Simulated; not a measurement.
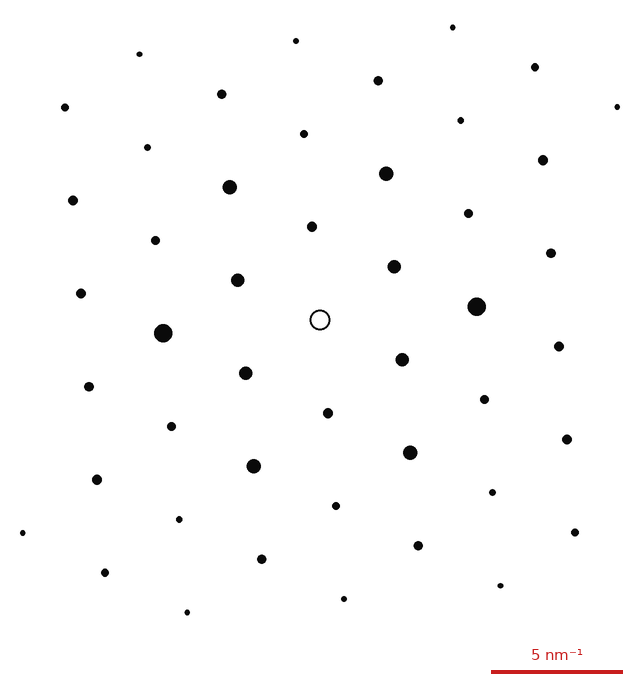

Kinematic zone-axis pattern, calculated for 300 keV electrons with B = 0.3 Å².

It belongs to SiNi, space group Pnma (No. 62), a = 5.18 Å, b = 3.33 Å, c = 5.61 Å. Structure: the input geometry of an electronic-structure calculation (not necessarily at equilibrium).

Measure the pattern against the scale bar and name the zone.

The spots form a centred rectangular net (close to hexagonal) with both shortest vectors at d = 2.86 Å, 61.4° apart. They index as 0 1 -1 and 0 1 1, so the zone axis is [100].

Which reflections of this zone are missing, and why?

A glide plane extinguishes reflections such as 0 1 -2, 0 1 2, 0 2 -1; a screw axis and a glide plane both extinguish reflections such as 0 0 1, 0 1 0, 0 0 3.

The run behind this (8 atoms in its input) took 18 s (wall time) on 2 threads (processor not recorded). The program was a development build.
